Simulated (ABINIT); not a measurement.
## Run report: NiTe2, optical-spectrum calculation (part 2 of 2)

NiTe2 (P-3m1, 3 atoms in the cell); Kohn-Sham DFT of a periodic cell, PBEsol, PseudoDojo NC SR PBEsol v0.4.1 standard, spin-polarised (ABINIT 10.8.3); cutoff 1333.36 eV, 8×8×6 k-mesh, fermi-dirac of 0.05 eV, collinear spins. The structure derives from an entry of the Crystallography Open Database.

Geometry of the input (Å; fractional positions):
```
3.8610  0.0000  0.0000
-1.9305  3.3437  0.0000
0.0000  0.0000  5.2970
Te 0.6667  0.3333  0.7500
Te 0.3333  0.6667  0.2500
Ni 0.0000  0.0000  0.0000
```

**What the program printed, continued**
```
 ------------------------------------------------------------------------------------------------------------
  Sum:                20.096030    20.096030     40.192060    -0.000000
 Total magnetization (from the atomic spheres):               -0.000000
 Total magnetization (exact up - dn):                         -0.000000

================================================================================

 ----iterations are completed or convergence reached----

 Mean square residual over all n,k,spin=   19.570E-10; max=  34.221E-07
 reduced coordinates (array xred) for    3 atoms
       0.666666666667      0.333333333333      0.750000000000
       0.333333333333      0.666666666667      0.250000000000
       0.000000000000      0.000000000000      0.000000000000
 rms dE/dt=  1.9478E-02; max dE/dt=  4.1320E-02; dE/dt below (all hartree)
    1      -0.000000000000      0.000000000000     -0.041319803184
    2       0.000000000000     -0.000000000000      0.041319803184
    3       0.000000000000      0.000000000000      0.000000000000

 cartesian coordinates (angstrom) at end:
    1      1.93050000000000     1.11457469466667     3.97275000000000
    2     -0.00000000000000     2.22914938933333     1.32425000000000
    3      0.00000000000000     0.00000000000000     0.00000000000000

 cartesian forces (hartree/bohr) at end:
    1      0.00000000000000     0.00000000000000     0.00412790224452
    2     -0.00000000000000     0.00000000000000    -0.00412790224452
    3     -0.00000000000000    -0.00000000000000    -0.00000000000000
 frms,max,avg= 1.9459118E-03 4.1279022E-03   0.000E+00  0.000E+00  0.000E+00 h/b

 cartesian forces (eV/Angstrom) at end:
    1      0.00000000000000     0.00000000000000     0.21226526789744
    2     -0.00000000000000     0.00000000000000    -0.21226526789744
    3     -0.00000000000000    -0.00000000000000    -0.00000000000000
 frms,max,avg= 1.0006281E-01 2.1226527E-01   0.000E+00  0.000E+00  0.000E+00 e/A
 length scales=  1.889726125908  1.889726125908  1.889726125908 bohr
              =  1.000000000000  1.000000000000  1.000000000000 angstroms
 Fermi (or HOMO) energy (hartree) =   0.25605   Average Vxc (hartree)=  -0.41527
 Magnetization (Bohr magneton)=  4.40971419E-08
 Total spin up =  2.50000000E+01   Total spin down =  2.50000000E+01
 Eigenvalues (hartree) for nkpt=  45  k points, SPIN UP:
 kpt#   1, nband= 31, wtk=  0.00521, kpt=  0.0000  0.0000  0.0833 (reduced coord)
  -3.53540   -2.08537   -2.08537   -2.08400   -1.11097   -1.11097   -1.11096   -1.11087
  -1.11018   -1.11018   -1.10958   -1.10958   -1.10954   -1.10954   -0.24857   -0.13296
   0.03880    0.12511    0.12511    0.17961    0.17961    0.19672    0.26466    0.26466
   0.29288    0.29288    0.33239    0.38790    0.45812    0.49016    0.49016
      occupation numbers for kpt#   1
   1.00000    1.00000    1.00000    1.00000    1.00000    1.00000    1.00000    1.00000
   1.00000    1.00000    1.00000    1.00000    1.00000    1.00000    1.00000    1.00000
   1.00000    1.00000    1.00000    1.00000    1.00000    1.00000    0.00915    0.00915
   0.00000    0.00000    0.00000    0.00000    0.00000    0.00000    0.00000
 prteigrs : prtvol=0 or 1, do not print more k-points.

 Eigenvalues (hartree) for nkpt=  45  k points, SPIN DOWN:
 kpt#   1, nband= 31, wtk=  0.00521, kpt=  0.0000  0.0000  0.0833 (reduced coord)
  -3.53540   -2.08537   -2.08537   -2.08400   -1.11097   -1.11097   -1.11096   -1.11087
  -1.11018   -1.11018   -1.10958   -1.10958   -1.10954   -1.10954   -0.24857   -0.13296
   0.03880    0.12511    0.12511    0.17961    0.17961    0.19672    0.26466    0.26466
   0.29288    0.29288    0.33239    0.38790    0.45812    0.49016    0.49016
      occupation numbers for kpt#   1
   1.00000    1.00000    1.00000    1.00000    1.00000    1.00000    1.00000    1.00000
   1.00000    1.00000    1.00000    1.00000    1.00000    1.00000    1.00000    1.00000
   1.00000    1.00000    1.00000    1.00000    1.00000    1.00000    0.00915    0.00915
   0.00000    0.00000    0.00000    0.00000    0.00000    0.00000    0.00000
 prteigrs : prtvol=0 or 1, do not print more k-points.

--- !EnergyTerms
iteration_state     : {dtset: 1, }
comment             : Components of total free energy in Hartree
kinetic             :  1.92896618018410E+02
hartree             :  1.19245518453108E+02
xc                  : -7.00349716335598E+01
Ewald energy        : -2.10298989371531E+02
psp_core            :  1.01006049646113E+01
local_psp           : -3.33008178828078E+02
non_local_psp       : -8.59359821360648E+01
internal            : -3.77035380533104E+02
'-kT*entropy'       : -5.81947951567397E-04
total_energy        : -3.77035962481055E+02
total_energy_eV     : -1.02596712036972E+04
band_energy         : -3.97018507708018E+01
...

 Cartesian components of stress tensor (hartree/bohr^3)
  sigma(1 1)=  9.12875502E-05  sigma(3 2)=  0.00000000E+00
  sigma(2 2)=  9.12875504E-05  sigma(3 1)=  0.00000000E+00
  sigma(3 3)=  1.05727485E-04  sigma(2 1)=  0.00000000E+00

-Cartesian components of stress tensor (GPa)         [Pressure= -2.8274E+00 GPa]
- sigma(1 1)=  2.68577245E+00  sigma(3 2)=  0.00000000E+00
- sigma(2 2)=  2.68577246E+00  sigma(3 1)=  0.00000000E+00
- sigma(3 3)=  3.11060999E+00  sigma(2 1)=  0.00000000E+00

================================================================================
== DATASET  2 ==================================================================

--- !DatasetInfo
iteration_state: {dtset: 2, }
dimensions: {natom: 3, nkpt: 45, mband: 37, nsppol: 2, nspinor: 1, nspden: 2, mpw: 7597, }
cutoff_energies: {ecut:  49.0, pawecutdg:  -1.0, }
electrons: {nelect:   5.00000000E+01, charge:   0.00000000E+00, occopt:   3.00000000E+00, tsmear:   1.83746611E-03, }
meta: {optdriver: 0, ionmov: 0, optcell: 0, iscf: -3, paral_kgb: 0, }
...

 mkfilename : getden/=0, take file _DEN from output of DATASET   1.

 Real(R)+Recip(G) space primitive vectors, cartesian coordinates (Bohr,Bohr^-1):
 R(1)=  7.2962326  0.0000000  0.0000000  G(1)=  0.1370570  0.0791299  0.0000000
 R(2)= -3.6481163  6.3187228  0.0000000  G(2)=  0.0000000  0.1582598  0.0000000
 R(3)=  0.0000000  0.0000000 10.0098793  G(3)=  0.0000000  0.0000000  0.0999013
 Unit cell volume ucvol=  4.6148417E+02 bohr^3
 Angles (23,13,12)=  9.00000000E+01  9.00000000E+01  1.20000000E+02 degrees

 getcut: wavevector=  0.0000  0.0000  0.0000  ngfft=  48  48  64
         ecut(hartree)=     49.000   => boxcut(ratio)=   2.02903
--------------------------------------------------------------------------------

================================================================================

--- !BeginCycle
iteration_state: {dtset: 2, }
solver: {iscf: -3, nstep: 120, nline: 4, wfoptalg: 0, }
tolerances: {tolwfr: 1.00E-12, }
...

     iter   Etot(hartree)      deltaE(h)  residm     vres2   difmagsph maxmagsph

 SPIN UP channel
 Non-SCF case, kpt    1 (  0.00000  0.00000  0.08333), residuals and eigenvalues=
  3.22E-13  6.01E-13  4.00E-13  7.97E-13  6.69E-13  3.00E-13  3.96E-13  4.81E-13
  2.48E-13  6.73E-13  1.33E-13  4.14E-13  5.77E-13  3.41E-13  4.64E-13  7.74E-13
  4.72E-13  9.46E-13  3.62E-13  6.88E-13  5.37E-13  2.36E-13  6.05E-13  5.95E-13
  5.15E-13  8.76E-13  2.26E-13  4.46E-13  6.78E-13  8.72E-13  9.69E-13  9.92E-13
  8.22E-13  8.07E-13  6.77E-10  1.29E-10  4.71E-13
 -3.5354E+00 -2.0854E+00 -2.0854E+00 -2.0840E+00 -1.1110E+00 -1.1110E+00
 -1.1110E+00 -1.1109E+00 -1.1102E+00 -1.1102E+00 -1.1096E+00 -1.1096E+00
 -1.1095E+00 -1.1095E+00 -2.4857E-01 -1.3296E-01  3.8797E-02  1.2511E-01
  1.2511E-01  1.7961E-01  1.7961E-01  1.9672E-01  2.6466E-01  2.6466E-01
  2.9288E-01  2.9288E-01  3.3239E-01  3.8790E-01  4.5812E-01  4.9016E-01
  4.9016E-01  6.0087E-01  6.0087E-01  6.2143E-01  6.2357E-01  6.2357E-01
  6.3035E-01
 prteigrs : prtvol=0 or 1, do not print more k-points.

 SPIN DOWN channel
 Non-SCF case, kpt    1 (  0.00000  0.00000  0.08333), residuals and eigenvalues=
  3.22E-13  6.01E-13  4.00E-13  7.97E-13  6.69E-13  3.00E-13  3.96E-13  4.81E-13
  2.48E-13  6.73E-13  1.32E-13  4.15E-13  5.77E-13  3.41E-13  4.64E-13  7.74E-13
  4.72E-13  9.46E-13  3.62E-13  6.88E-13  5.37E-13  2.36E-13  6.05E-13  5.95E-13
  5.15E-13  8.76E-13  2.26E-13  4.46E-13  6.78E-13  8.72E-13  9.69E-13  9.92E-13
  8.22E-13  8.07E-13  6.77E-10  1.29E-10  4.71E-13
 -3.5354E+00 -2.0854E+00 -2.0854E+00 -2.0840E+00 -1.1110E+00 -1.1110E+00
 -1.1110E+00 -1.1109E+00 -1.1102E+00 -1.1102E+00 -1.1096E+00 -1.1096E+00
 -1.1095E+00 -1.1095E+00 -2.4857E-01 -1.3296E-01  3.8797E-02  1.2511E-01
  1.2511E-01  1.7961E-01  1.7961E-01  1.9672E-01  2.6466E-01  2.6466E-01
  2.9288E-01  2.9288E-01  3.3239E-01  3.8790E-01  4.5812E-01  4.9016E-01
  4.9016E-01  6.0087E-01  6.0087E-01  6.2143E-01  6.2357E-01  6.2357E-01
  6.3035E-01
 prteigrs : prtvol=0 or 1, do not print more k-points.

--- !ResultsGS
iteration_state: {dtset: 2, }
comment   : Summary of ground state results
lattice_vectors:
- [  7.2962326,   0.0000000,   0.0000000, ]
- [ -3.6481163,   6.3187228,   0.0000000, ]
- [  0.0000000,   0.0000000,  10.0098793, ]
lattice_lengths: [   7.29623,    7.29623,   10.00988, ]
lattice_angles: [ 90.000,  90.000, 120.000, ] # degrees, (23, 13, 12)
lattice_volume:   4.6148417E+02
convergence: {deltae:  0.000E+00, res2:  0.000E+00, residm:  9.981E-13, diffor:  0.000E+00, }
etotal    :  -3.77035962E+02
entropy   :   0.00000000E+00
fermie    :   2.56050517E-01
cartesian_stress_tensor: null
pressure_GPa: null
xred      :
- [  6.6667E-01,   3.3333E-01,   7.5000E-01, Te]
- [  3.3333E-01,   6.6667E-01,   2.5000E-01, Te]
- [  0.0000E+00,   0.0000E+00,   0.0000E+00, Ni]
cartesian_forces: null
force_length_stats: {min: null, max: null, mean: null, }
...

 Integrated electronic and magnetization densities in atomic spheres:
 ------------------------------------------------------------------------------------------------------------
 Radius=ratsph(iatom), smearing ratsm=  0.0000. Diff(up-dn)=approximate z local magnetic moment.
    Atom    Radius    up_density   dn_density  Total(up+dn)  Diff(up-dn)
    1 Te   2.00000     5.956152     5.956152     11.912303     0.000000
    2 Te   2.00000     5.956152     5.956152     11.912303     0.000000
    3 Ni   2.00000     8.183726     8.183727     16.367453    -0.000000
 ------------------------------------------------------------------------------------------------------------
  Sum:                20.096030    20.096030     40.192060    -0.000000
 Total magnetization (from the atomic spheres):               -0.000000
 Total magnetization (exact up - dn):                         -0.000000

================================================================================

 ----iterations are completed or convergence reached----

 Mean square residual over all n,k,spin=   52.180E-14; max=  99.806E-14
 reduced coordinates (array xred) for    3 atoms
       0.666666666667      0.333333333333      0.750000000000
       0.333333333333      0.666666666667      0.250000000000
       0.000000000000      0.000000000000      0.000000000000

 cartesian coordinates (angstrom) at end:
    1      1.93050000000000     1.11457469466667     3.97275000000000
    2     -0.00000000000000     2.22914938933333     1.32425000000000
    3      0.00000000000000     0.00000000000000     0.00000000000000
 length scales=  1.889726125908  1.889726125908  1.889726125908 bohr
              =  1.000000000000  1.000000000000  1.000000000000 angstroms
 Eigenvalues (hartree) for nkpt=  45  k points, SPIN UP:
 kpt#   1, nband= 37, wtk=  0.00521, kpt=  0.0000  0.0000  0.0833 (reduced coord)
  -3.53540   -2.08537   -2.08537   -2.08400   -1.11097   -1.11097   -1.11096   -1.11087
  -1.11018   -1.11018   -1.10958   -1.10958   -1.10954   -1.10954   -0.24857   -0.13296
   0.03880    0.12511    0.12511    0.17961    0.17961    0.19672    0.26466    0.26466
   0.29288    0.29288    0.33239    0.38790    0.45812    0.49016    0.49016    0.60087
   0.60087    0.62143    0.62357    0.62357    0.63035
      occupation numbers for kpt#   1
   1.00000    1.00000    1.00000    1.00000    1.00000    1.00000    1.00000    1.00000
   1.00000    1.00000    1.00000    1.00000    1.00000    1.00000    1.00000    1.00000
   1.00000    1.00000    1.00000    1.00000    1.00000    1.00000    0.00915    0.00915
   0.00000    0.00000    0.00000    0.00000    0.00000    0.00000    0.00000    0.00000
   0.00000    0.00000    0.00000    0.00000    0.00000
 prteigrs : prtvol=0 or 1, do not print more k-points.

 Eigenvalues (hartree) for nkpt=  45  k points, SPIN DOWN:
 kpt#   1, nband= 37, wtk=  0.00521, kpt=  0.0000  0.0000  0.0833 (reduced coord)
  -3.53540   -2.08537   -2.08537   -2.08400   -1.11097   -1.11097   -1.11096   -1.11087
  -1.11018   -1.11018   -1.10958   -1.10958   -1.10954   -1.10954   -0.24857   -0.13296
   0.03880    0.12511    0.12511    0.17961    0.17961    0.19672    0.26466    0.26466
   0.29288    0.29288    0.33239    0.38790    0.45812    0.49016    0.49016    0.60087
   0.60087    0.62143    0.62357    0.62357    0.63035
      occupation numbers for kpt#   1
   1.00000    1.00000    1.00000    1.00000    1.00000    1.00000    1.00000    1.00000
   1.00000    1.00000    1.00000    1.00000    1.00000    1.00000    1.00000    1.00000
   1.00000    1.00000    1.00000    1.00000    1.00000    1.00000    0.00915    0.00915
   0.00000    0.00000    0.00000    0.00000    0.00000    0.00000    0.00000    0.00000
   0.00000    0.00000    0.00000    0.00000    0.00000
 prteigrs : prtvol=0 or 1, do not print more k-points.

--- !EnergyTerms
iteration_state     : {dtset: 2, }
comment             : Components of total free energy in Hartree
kinetic             :  1.92896614638611E+02
hartree             :  1.19245518453108E+02
xc                  : -7.00349716335598E+01
Ewald energy        : -2.10298989371531E+02
psp_core            :  1.01006049646113E+01
local_psp           : -3.33008178828078E+02
non_local_psp       : -8.59359804916361E+01
internal            : -3.77035382268475E+02
'-kT*entropy'       : -5.81947949624353E-04
total_energy        : -3.77035964216424E+02
...

--- !EnergyTermsDC
iteration_state     : {dtset: 2, }
comment             : '"Double-counting" decomposition of free energy'
band_energy         : -3.97018507469653E+01
Ewald energy        : -2.10298989371531E+02
psp_core            :  1.01006049646113E+01
xc_dc               : -1.37135145379210E+02
internal            : -3.77035380533095E+02
'-kT*entropy'       : -5.81947949624353E-04
total_energy_dc     : -3.77035962481045E+02
...

================================================================================
== DATASET  3 ==================================================================

--- !DatasetInfo
iteration_state: {dtset: 3, }
dimensions: {natom: 3, nkpt: 45, mband: 33, nsppol: 2, nspinor: 1, nspden: 2, mpw: 7597, }
cutoff_energies: {ecut:  49.0, pawecutdg:  -1.0, }
electrons: {nelect:   5.00000000E+01, charge:   0.00000000E+00, occopt:   3.00000000E+00, tsmear:   1.83746611E-03, }
meta: {optdriver: 8, wfk_task: 7, }
...

 mkfilename : getwfk/=0, take file _WFK from output of DATASET   2.

--------------------------------------------------------------------------------

 Computation of velocity matrix elements (DDK)

 Parameters extracted from the Abinit header:
    ecut:     49.0
    nkpt:    384
    mband:   37
    nsppol:  2
    nspinor: 1
    useylm:  0
    inclvkb: 2
    bmin: 1, bmax: 37
    Computing diagonal and off-diagonal matrix elements
    Between band index bmin: 1, bmax: 37

== END DATASET(S) ==============================================================
================================================================================

 -outvars: echo values of variables after computation  --------
            acell      1.8897261259E+00  1.8897261259E+00  1.8897261259E+00 Bohr
           etotal1    -3.7703596248E+02
           etotal2    -3.7703596248E+02
           etotal3     0.0000000000E+00
            fcart1     1.5991992011E-28  2.1306878983E-29  4.1279022445E-03
                      -1.3531685548E-28  2.1306878983E-29 -4.1279022445E-03
                      -2.4603064632E-29 -4.2613757965E-29 -2.8912057933E-19
            fcart3     0.0000000000E+00  0.0000000000E+00  0.0000000000E+00
                       0.0000000000E+00  0.0000000000E+00  0.0000000000E+00
                       0.0000000000E+00  0.0000000000E+00  0.0000000000E+00
            rprim      3.8610000000E+00  0.0000000000E+00  0.0000000000E+00
                      -1.9305000000E+00  3.3437240840E+00  0.0000000000E+00
                       0.0000000000E+00  0.0000000000E+00  5.2970000000E+00
           strten1     9.1287550226E-05  9.1287550380E-05  1.0572748462E-04
                       0.0000000000E+00  0.0000000000E+00  0.0000000000E+00
           strten3     0.0000000000E+00  0.0000000000E+00  0.0000000000E+00
                       0.0000000000E+00  0.0000000000E+00  0.0000000000E+00
           xangst      1.9305000000E+00  1.1145746947E+00  3.9727500000E+00
                      -5.0769517237E-17  2.2291493893E+00  1.3242500000E+00
                       0.0000000000E+00  0.0000000000E+00  0.0000000000E+00
             xred      6.6666666667E-01  3.3333333333E-01  7.5000000000E-01
                       3.3333333333E-01  6.6666666667E-01  2.5000000000E-01
                       0.0000000000E+00  0.0000000000E+00  0.0000000000E+00
 Calculation completed.
```

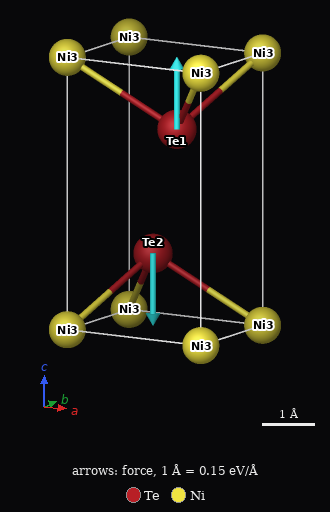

Forces on the atoms as teal arrows (ball-and-stick view of the cell of the calculation, seen slightly off an axis; atoms are numbered from 1 in the order of the input). The largest act on Te1, Te2 (0.21 eV/Å). The geometry is not a stationary point of this energy.

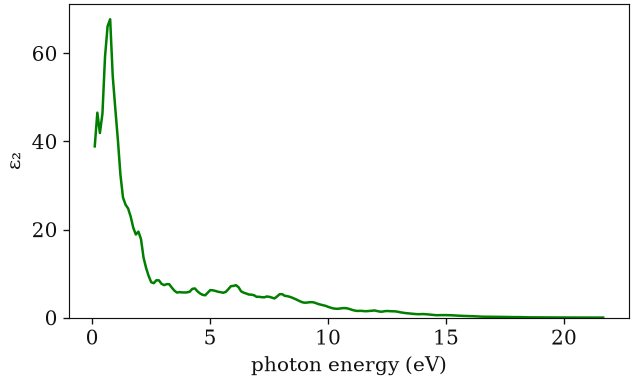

Imaginary part of the dielectric function (first component that the program prints). The highest peak, 67.7, lies at 0.76 eV.
